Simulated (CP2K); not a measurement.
**CO₂: 6 runs along one coordinate**

System: CO₂ (6 atoms in the cell).
Method: Kohn-Sham DFT of a periodic cell, PBEsol, GTH-PBE with UZH-TZVP basis, no spin polarisation (CP2K 2026.2).

The 6 runs differ only in the geometry, by an even scaling of the cell at fixed fractional positions. The structure derives from a Materials Project entry.

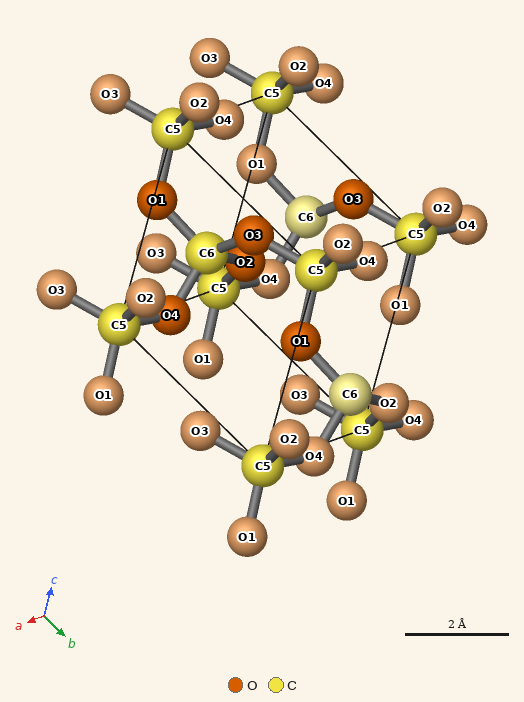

Figure 1. The structure of run 4 (ball-and-stick view of the cell of the calculation, seen slightly off an axis; neighbours outside the cell are drawn fainter; atoms are numbered from 1 in the order of the input). An atom can appear more than once, as a periodic image.

### Input of run 4
```
&GLOBAL
  PROJECT co2_eos
  RUN_TYPE ENERGY_FORCE
  PRINT_LEVEL LOW
&END GLOBAL
&FORCE_EVAL
  METHOD QS
  STRESS_TENSOR ANALYTICAL
  &DFT
    BASIS_SET_FILE_NAME BASIS_MOLOPT_UZH
    POTENTIAL_FILE_NAME POTENTIAL_UZH
    WFN_RESTART_FILE_NAME previous-RESTART.kp
    &MGRID
      CUTOFF 600
      REL_CUTOFF 60
      NGRIDS 4
    &END MGRID
    &QS
      METHOD GPW
      EPS_DEFAULT 1.0E-10
    &END QS
    &KPOINTS
      SCHEME MONKHORST-PACK 9 9 9
      GAMMA_CENTERED T
      SYMMETRY T
      SYMMETRY_BACKEND SPGLIB
    &END KPOINTS
    &SCF
      SCF_GUESS RESTART
      EPS_SCF 1.0E-6
      MAX_SCF 100
      ADDED_MOS 18
      CHOLESKY OFF
      EPS_EIGVAL 1.0E-7
      &DIAGONALIZATION ON
        ALGORITHM STANDARD
      &END DIAGONALIZATION
      &MIXING ON
        METHOD BROYDEN_MIXING
        ALPHA 0.4
        BETA 1.5
        NBUFFER 8
      &END MIXING
      &SMEAR ON
        METHOD FERMI_DIRAC
        ELECTRONIC_TEMPERATURE 580.23
      &END SMEAR
    &END SCF
    &XC
      &XC_FUNCTIONAL
        &GGA_X_PBE_SOL
        &END GGA_X_PBE_SOL
        &GGA_C_PBE_SOL
        &END GGA_C_PBE_SOL
      &END XC_FUNCTIONAL
    &END XC
    &PRINT
      &KPOINTS ON
      &END KPOINTS
      &MULLIKEN ON
      &END MULLIKEN
      &MO ON
        ENERGIES T
        OCCUPATION_NUMBERS T
        &EACH
          QS_SCF 0
        &END EACH
        ADD_LAST NUMERIC
      &END MO
    &END PRINT
  &END DFT
  &SUBSYS
    &CELL
      A 4.1361830802 0.0000000000 0.0000000000
      B 0.3149122962 4.1241775810 0.0000000000
      C -2.2255476882 -2.0620887905 2.8111808517
      PERIODIC XYZ
    &END CELL
    &COORD
      SCALED
      O   0.8750000000 0.9597980000 0.5847980000
      O   0.3750000000 0.2902020000 0.4152020000
      O   0.0402020000 0.6250000000 0.9152020000
      O   0.7097980000 0.1250000000 0.0847980000
      C   0.0000000000 0.0000000000 0.0000000000
      C   0.7500000000 0.2500000000 0.5000000000
    &END COORD
    &KIND O
      BASIS_SET TZVP-MOLOPT-PBE-GTH-q6
      POTENTIAL GTH-PBE-q6
    &END KIND
    &KIND C
      BASIS_SET TZVP-MOLOPT-PBE-GTH-q4
      POTENTIAL GTH-PBE-q4
    &END KIND
    &PRINT
      &ATOMIC_COORDINATES ON
      &END ATOMIC_COORDINATES
      &CELL ON
      &END CELL
      &SYMMETRY ON
      &END SYMMETRY
    &END PRINT
  &END SUBSYS
  &PRINT
    &FORCES ON
    &END FORCES
    &STRESS_TENSOR ON
    &END STRESS_TENSOR
  &END PRINT
&END FORCE_EVAL
```

Command:
```bash
OMP_NUM_THREADS=1 mpirun -n 4 cp2k.psmp -i co2_eos.inp -o co2_eos.out
```

Run 2 differs from it as follows:
```diff
-      A 4.1361830802 0.0000000000 0.0000000000
-      B 0.3149122962 4.1241775810 0.0000000000
-      C -2.2255476882 -2.0620887905 2.8111808517
+      A 4.0534371248 0.0000000000 0.0000000000
+      B 0.3086123529 4.0416718003 0.0000000000
+      C -2.1810247389 -2.0208359001 2.7549420826
```

### Results, with one run withheld

```tsv
run	volume per atom (Å³)	free energy per atom, from the lowest run given (meV)	pressure (GPa)	gap on the mesh (eV)
1	7.366	23.23	18.38	7.91
2	7.522	?	?	?
3	7.679	0.02	5.45	7.71
4	7.992	0.00	−5.05	7.51
5	8.149	7.17	−9.53	7.36
6	8.306	18.50	−13.56	7.22
```

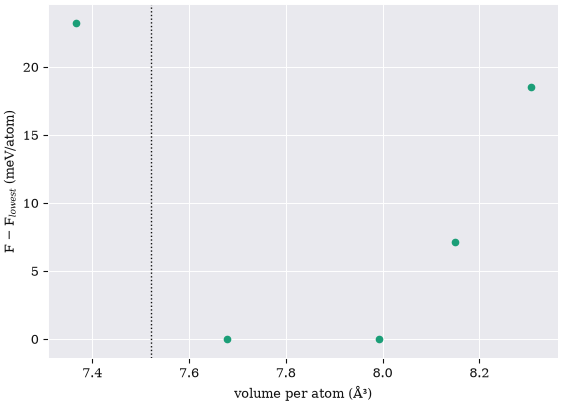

Figure 2. Free energy per atom of the runs given; the dotted line marks run 2.

Fit the runs given and predict run 2.

A cubic polynomial in V^(−2/3) (the Birch–Murnaghan form), fitted to the 5 runs given, misses them by at most 0.01 meV per atom. With x = V^(−2/3) − 0.25240 Å⁻², it reads F = −2.2761 − 514.48 x + 2.2498e+05 x² + 3.1138e+05 x³ (meV per atom). At run 2 it gives 8.43 meV per atom, and the run itself gives 8.65. The slope of the fit gives a pressure −dF/dV of 11.77 GPa there, and the run prints 11.56 GPa. The two needn't agree exactly: the fit is approximate, and the printed stress carries an error of its own. The fit has its minimum at 7.833 Å³ per atom, where V d²F/dV² gives 264 GPa. Cell shape and fractional positions are held, so this is the stiffness under even scaling; the relaxed bulk modulus wasn't computed. The gap on the mesh goes, without turning, from 7.91 eV in run 1 to 7.22 eV in run 6; run 2 has 7.81 eV. These are gaps of this functional on this mesh, which can miss the band edges; they aren't the measured gap.

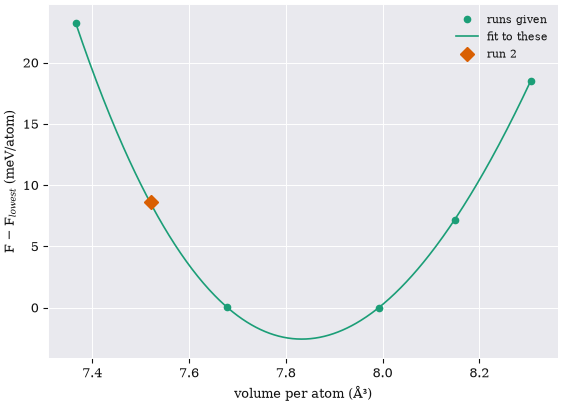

Figure 3. The fit and the withheld run.

### Some lines of the output (run 2)
```
[...]
 MO| Band gap:            0.333012 a.u.          9.061716 eV
 MO| Band gap:            0.335467 a.u.          9.128512 eV
 MO| Band gap:            0.346434 a.u.          9.426939 eV
 MO| Band gap:            0.356824 a.u.          9.709683 eV
 MO| Band gap:            0.335187 a.u.          9.120903 eV
 MO| Band gap:            0.328235 a.u.          8.931727 eV
 MO| Band gap:            0.332681 a.u.          9.052709 eV
 MO| Band gap:            0.342434 a.u.          9.318109 eV
 MO| Band gap:            0.348612 a.u.          9.486213 eV
 MO| Band gap:            0.335195 a.u.          9.121124 eV
 MO| Band gap:            0.325162 a.u.          8.848095 eV
 MO| Band gap:            0.326227 a.u.          8.877091 eV
 MO| Band gap:            0.338035 a.u.          9.198392 eV
 MO| Band gap:            0.332631 a.u.          9.051353 eV
```

Cost: 6 timed runs behind this (PBEsol single point; inputs of 6 atoms) needed 23 to 37 s of wall time each (median 27 s), on 4 MPI ranks of Arm Neoverse V1. The hosts were shared with other jobs, which can slow a run.
